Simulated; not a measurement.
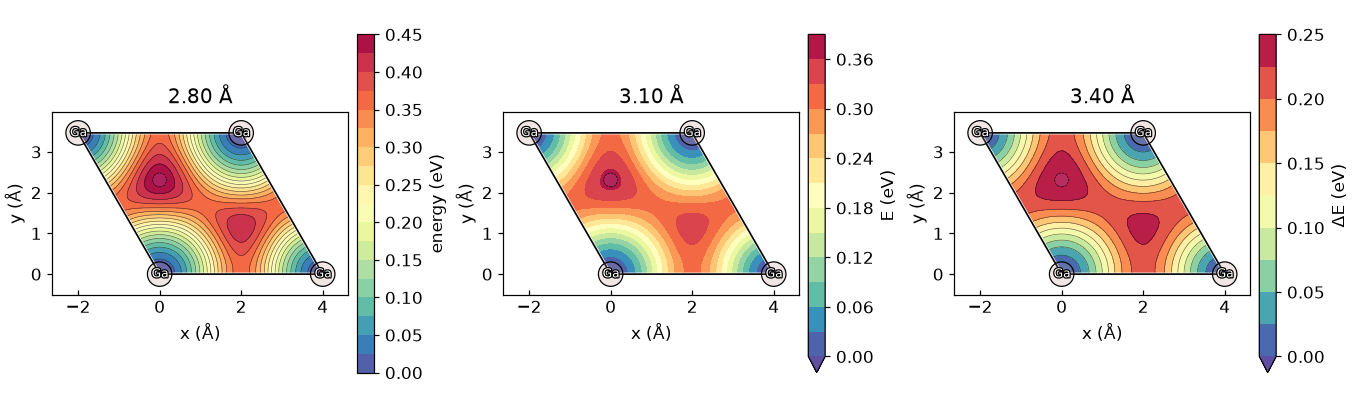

Three maps of one series, each from its own lowest grid point and on its own colour scale; the height changes from map to map. Cu on a GaAs(001) slab cut from the P6_3mc phase, its upper half relaxed before the scan (8 atoms of substrate and one adsorbate in a 1 × 1 cell). Cu is moved over the surface cell at a fixed height above a rigid substrate; the origin of the map has the adsorbate above Ga8. Places are given modulo a cell vector. The map is drawn in real space over the plane of the surface. The scan uses a 6 × 6 grid. Energies are in eV, from the lowest grid point. With one adsorbate in each 1 × 1 cell, its nearest image is 4.0 Å away, so neighbouring adsorbates interact. At a fixed height the lowest place need not be the adsorption site. The calculation used DFT PBE+D3(BJ), scalar-relativistic, plane waves, PAW. Settings: cutoff 420 eV, k-mesh 9×9×1, gaussian smearing 0.05 eV, spin-polarised.

Drawn: filled contours, labelled circles for the atoms of the top layer and small ones for the second layer, the outline of one cell of the plane. Between grid points the surface is interpolated.

The span runs from the lowest to the highest grid point; passes are read from the interpolated surfaces.

| height | lowest grid point | span (eV) | easiest pass (eV) |
| --- | --- | --- | --- |
| 2.80 Å | the top site over a surface Ga atom | 0.450 | 0.36 |
| 3.10 Å | the top site over a surface Ga atom | 0.368 | 0.31 |
| 3.40 Å | the top site over a surface Ga atom | 0.250 | 0.21 |

**One more map of the series was computed, for the height 2.50 Å. What do you expect for it?**

The computed span is 0.526 eV, the largest of the series. The lowest grid point is the top site over a surface Ga atom, as for 2.80 Å, 3.10 Å and 3.40 Å. The easiest pass out of the lowest well is about 0.42 eV.

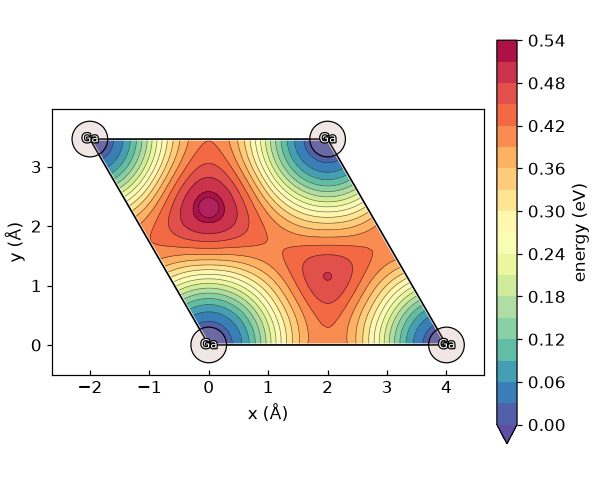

The map for 2.50 Å.

PAW datasets: the set soft_1.

Cost: 4 timed runs behind this (inputs of 9 atoms) took 22 to 31 min of wall time each, on 4 threads of Arm Neoverse V1. Launch command: `dft run input.yaml --threads 4 --pin off --max-ram 12288MiB --backend cpu --events-out ev --progress --plain --runs-dir out`. The hosts were shared, and the program was a development build.
